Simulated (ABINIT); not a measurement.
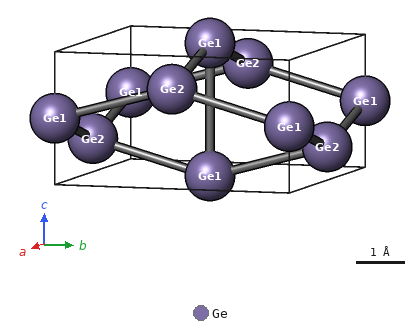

The input geometry (ball-and-stick view of the cell 2 times as large as that of the calculation, set on its symmetry axes, seen slightly off an axis; atoms are numbered from 1 in the order of the input). An atom can appear more than once, as a periodic image.

Ge: phonon calculation (part 1 of 2)

The run: phonon calculation of Ge (2 atoms in the cell). Method and program: Kohn-Sham DFT of a periodic cell, LDA, PseudoDojo NC SR LDA v0.4.1 standard, no spin polarisation (ABINIT 10.8.3).

The structure derives from a Materials Project entry.

The program's output:
```
.Version 10.8.3 of ABINIT
 DATASET    1 : space group I4_1/a m d (#141); Bravais tI (body-center tetrag.)
================================================================================
 Values of the parameters that define the memory need for DATASET  1.
     intxc =       0    ionmov =       0      iscf =       7    lmnmax =       6
     lnmax =       6     mgfft =      40  mpssoang =       3    mqgrid =    3001
     natom =       2  nloc_mem =       1    nspden =       1   nspinor =       1
    nsppol =       1      nsym =      16    n1xccc =    2501    ntypat =       1
    occopt =       3   xclevel =       1
       mpw =        2492          nfft =       64000          nkpt =          59
================================================================================
================================================================================

 DATASET    2 : space group I4_1/a m d (#141); Bravais tI (body-center tetrag.)
================================================================================
 Values of the parameters that define the memory need for DATASET  2 (RF).
     intxc =       0      iscf =       7    lmnmax =       6     lnmax =       6
     mgfft =      40  mpssoang =       3    mqgrid =    3001     natom =       2
  nloc_mem =       1    nspden =       1   nspinor =       1    nsppol =       1
      nsym =      16    n1xccc =    2501    ntypat =       1    occopt =       3
   xclevel =       1
      nfft =       64000          nkpt =         260
================================================================================
================================================================================

--------------------------------------------------------------------------------
------------- Echo of variables that govern the present computation ------------
--------------------------------------------------------------------------------
 -outvars: echo values of preprocessed input variables --------
            acell      1.8897261259E+00  1.8897261259E+00  1.8897261259E+00 Bohr
              amu      7.26100000E+01
             ecut      3.50000000E+01 Hartree
           getwfk1          0
           getwfk2          1
                       outvar_i_n : Printing only first  50 k-points.
              ixc           7
           jdtset        1    2
                       outvar_i_n : Printing only first  50 k-points.
           kptopt1          1
           kptopt2          2
         kptrlatt        8    0    0      0    8    0      0    0    8
          kptrlen      4.22516349E+01
            natom           2
            nband1         22
            nband2         22
           nbdbuf1          4
           nbdbuf2          2
           ndtset           2
            ngfft          40      40      40
             nkpt1         59
             nkpt2        260
            nline1          6
            nline2          4
             nqpt1          0
             nqpt2          1
            nstep          80
             nsym          16
           ntypat           1
                       prtocc : prtvol=0, do not print more k-points.
                       prtocc : prtvol=0, do not print more k-points.
           occopt           3
        optdriver1          0
        optdriver2          1
           prtden           0
        prtebands           0
           prteig           0
            prtwf1          1
            prtwf2          0
           rfphon1          0
           rfphon2          1
            rprim     -2.5744897190E+00  2.5744897190E+00  1.3974126432E+00
                       2.5744897190E+00 -2.5744897190E+00  1.3974126432E+00
                       2.5744897190E+00  2.5744897190E+00 -1.3974126432E+00
          spgroup         141
           tolvrs1     1.00000000E-15
           tolvrs2     1.00000000E-10
           tolwfr1     1.00000000E-14
           tolwfr2     0.00000000E+00
           tsmear      1.83747000E-03 Hartree
            typat      1  1
                       outvars : Printing only first  50 k-points.
           xangst     -4.4950674966E-18 -4.4950674966E-18  1.3974126432E+00
                       2.5744897190E+00  9.2089001166E-17  6.9870632160E-01
            xcart     -8.4944464861E-18 -8.4944464861E-18  2.6407271805E+00
                       4.8650804829E+00  1.7402299141E-16  1.3203635903E+00
             xred      5.0000000000E-01  5.0000000000E-01 -1.7460032811E-18
                       2.5000000000E-01  7.5000000000E-01  5.0000000000E-01
            znucl       32.00000

================================================================================

 chkinp: Checking input parameters for consistency, jdtset=   1.

 chkinp: Checking input parameters for consistency, jdtset=   2.

================================================================================
== DATASET  1 ==================================================================

--- !DatasetInfo
iteration_state: {dtset: 1, }
dimensions: {natom: 2, nkpt: 59, mband: 22, nsppol: 1, nspinor: 1, nspden: 1, mpw: 2492, }
cutoff_energies: {ecut:  35.0, pawecutdg:  -1.0, }
electrons: {nelect:   2.80000000E+01, charge:   0.00000000E+00, occopt:   3.00000000E+00, tsmear:   1.83747000E-03, }
meta: {optdriver: 0, ionmov: 0, optcell: 0, iscf: 7, paral_kgb: 0, }
...

 Exchange-correlation functional for the present dataset will be:
  LDA: Perdew-Wang 92 LSD fit to Ceperley-Alder data - ixc=7
  J.P.Perdew and Y.Wang, PRB 45, 13244 (1992)

 Real(R)+Recip(G) space primitive vectors, cartesian coordinates (Bohr,Bohr^-1):
 R(1)= -4.8650805  4.8650805  2.6407272  G(1)=  0.0000000  0.1027732  0.1893418
 R(2)=  4.8650805 -4.8650805  2.6407272  G(2)=  0.1027732  0.0000000  0.1893418
 R(3)=  4.8650805  4.8650805 -2.6407272  G(3)=  0.1027732  0.1027732  0.0000000
 Unit cell volume ucvol=  2.5001357E+02 bohr^3
 Angles (23,13,12)=  9.73769836E+01  9.73769836E+01  1.38005201E+02 degrees

 getcut: wavevector=  0.0000  0.0000  0.0000  ngfft=  40  40  40
         ecut(hartree)=     35.000   => boxcut(ratio)=   2.03889

--- Pseudopotential description ------------------------------------------------
- pspini: atom type   1  psp file is ./Ge.upf
  32.00000  14.00000  201201                  znucl, zion, pspdat
12 -1012 2 -1 1524                            pspcod,pspxc,lmax,lloc,mmax
     nproj     2     2     2

   1.69653809E+03                                ecore*ucvol(ha*bohr**3)
--------------------------------------------------------------------------------

================================================================================

--- !BeginCycle
iteration_state: {dtset: 1, }
solver: {iscf: 7, nstep: 80, nline: 6, wfoptalg: 0, }
tolerances: {tolwfr: 1.00E-14, tolvrs: 1.00E-15, }
...

     iter   Etot(hartree)      deltaE(h)  residm     vres2
 ETOT  1  -178.41902076907    -1.784E+02 5.481E-02 4.782E+00
 ETOT  2  -178.45475430252    -3.573E-02 1.848E-07 3.054E-01
 ETOT  3  -178.45482878319    -7.448E-05 2.037E-06 1.601E-03
 ETOT  4  -178.45482914189    -3.587E-07 7.921E-09 2.717E-05
 ETOT  5  -178.45482914658    -4.689E-09 1.407E-10 4.238E-07
 ETOT  6  -178.45482914662    -3.922E-11 2.002E-12 1.427E-08
 ETOT  7  -178.45482914662    -5.969E-13 9.260E-14 2.330E-11
 ETOT  8  -178.45482914662     1.705E-13 8.877E-15 4.547E-13
 ETOT  9  -178.45482914662    -4.263E-13 8.851E-15 1.562E-14
 ETOT 10  -178.45482914662    -8.527E-13 9.100E-15 5.340E-16

 At SCF step   10  max residual=  9.10E-15 < tolwfr=  1.00E-14 AND vres2   =  5.34E-16 < tolvrs=  1.00E-15 =>converged.

 Cartesian components of stress tensor (hartree/bohr^3)
  sigma(1 1)=  2.21749758E-04  sigma(3 2)=  0.00000000E+00
  sigma(2 2)=  2.21749758E-04  sigma(3 1)=  0.00000000E+00
  sigma(3 3)=  6.38138775E-05  sigma(2 1)=  0.00000000E+00

--- !ResultsGS
iteration_state: {dtset: 1, }
comment   : Summary of ground state results
lattice_vectors:
- [ -4.8650805,   4.8650805,   2.6407272, ]
- [  4.8650805,  -4.8650805,   2.6407272, ]
- [  4.8650805,   4.8650805,  -2.6407272, ]
lattice_lengths: [   7.36963,    7.36963,    7.36963, ]
lattice_angles: [ 97.377,  97.377, 138.005, ] # degrees, (23, 13, 12)
lattice_volume:   2.5001357E+02
convergence: {deltae: -8.527E-13, res2:  5.340E-16, residm:  9.100E-15, diffor: null, }
etotal    :  -1.78454829E+02
entropy   :   0.00000000E+00
fermie    :   1.98174687E-01
cartesian_stress_tensor: # hartree/bohr^3
- [  2.21749758E-04,   0.00000000E+00,   0.00000000E+00, ]
- [  0.00000000E+00,   2.21749758E-04,   0.00000000E+00, ]
- [  0.00000000E+00,   0.00000000E+00,   6.38138775E-05, ]
pressure_GPa:  -4.9752E+00
xred      :
- [  5.0000E-01,   5.0000E-01,  -1.7460E-18, Ge]
- [  2.5000E-01,   7.5000E-01,   5.0000E-01, Ge]
cartesian_forces: # hartree/bohr
- [  1.45932800E-30,   2.10791822E-30,   1.19491466E-30, ]
- [ -1.45932800E-30,  -2.10791822E-30,  -1.19491466E-30, ]
force_length_stats: {min:   2.82856473E-30, max:   2.82856473E-30, mean:   2.82856473E-30, }
...

 Integrated electronic density in atomic spheres:
 ------------------------------------------------
 Atom  Sphere_radius  Integrated_density
    1        2.00000         11.50906342
    2        2.00000         11.50906342
================================================================================

 ----iterations are completed or convergence reached----

 Mean square residual over all n,k,spin=   86.884E-17; max=  91.001E-16
 reduced coordinates (array xred) for    2 atoms
       0.500000000000      0.500000000000     -0.000000000000
       0.250000000000      0.750000000000      0.500000000000
 rms dE/dt=  1.3200E-29; max dE/dt=  1.2622E-29; dE/dt below (all hartree)
    1       0.000000000000      0.000000000000     -0.000000000000
    2       0.000000000000      0.000000000000      0.000000000000

 cartesian coordinates (angstrom) at end:
    1     -0.00000000000000    -0.00000000000000     1.39741264320000
    2      2.57448971900000     0.00000000000000     0.69870632160000

 cartesian forces (hartree/bohr) at end:
    1      0.00000000000000     0.00000000000000     0.00000000000000
    2     -0.00000000000000    -0.00000000000000    -0.00000000000000
 frms,max,avg= 1.6330726E-30 2.1079182E-30   0.000E+00  0.000E+00  0.000E+00 h/b

 cartesian forces (eV/Angstrom) at end:
    1      0.00000000000000     0.00000000000000     0.00000000000000
    2     -0.00000000000000    -0.00000000000000    -0.00000000000000
 frms,max,avg= 8.3975970E-29 1.0839351E-28   0.000E+00  0.000E+00  0.000E+00 e/A
 length scales=  1.889726125908  1.889726125908  1.889726125908 bohr
              =  1.000000000000  1.000000000000  1.000000000000 angstroms
 Fermi (or HOMO) energy (hartree) =   0.19817   Average Vxc (hartree)=  -0.43256
 Eigenvalues (hartree) for nkpt=  59  k points:
 kpt#   1, nband= 22, wtk=  0.00195, kpt=  0.0000  0.0000  0.0000 (reduced coord)
  -0.71291   -0.71080   -0.71016   -0.70960   -0.70588   -0.70588   -0.70566   -0.70566
  -0.70377   -0.70126   -0.28927    0.04621    0.11473    0.11473    0.32398    0.47636
   0.47636    0.49633    0.50334    0.62529    0.66160    0.70386
      occupation numbers for kpt#   1
   2.00000    2.00000    2.00000    2.00000    2.00000    2.00000    2.00000    2.00000
   2.00000    2.00000    2.00000    2.00000    2.00000    2.00000    0.00000    0.00000
   0.00000    0.00000    0.00000    0.00000    0.00000    0.00000
 prteigrs : prtvol=0 or 1, do not print more k-points.

--- !EnergyTerms
iteration_state     : {dtset: 1, }
comment             : Components of total free energy in Hartree
kinetic             :  1.33855530673376E+02
hartree             :  4.50987556014166E+01
xc                  : -4.29248692803828E+01
Ewald energy        : -1.12041434475246E+02
psp_core            :  6.78578398461126E+00
local_psp           : -1.16632176896643E+02
non_local_psp       : -9.25961387694648E+01
internal            : -1.78454549162332E+02
'-kT*entropy'       : -2.79984289217085E-04
total_energy        : -1.78454829146621E+02
total_energy_eV     : -4.85600328336926E+03
band_energy         : -1.41345689627652E+01
...

 Cartesian components of stress tensor (hartree/bohr^3)
  sigma(1 1)=  2.21749758E-04  sigma(3 2)=  0.00000000E+00
  sigma(2 2)=  2.21749758E-04  sigma(3 1)=  0.00000000E+00
  sigma(3 3)=  6.38138775E-05  sigma(2 1)=  0.00000000E+00
```
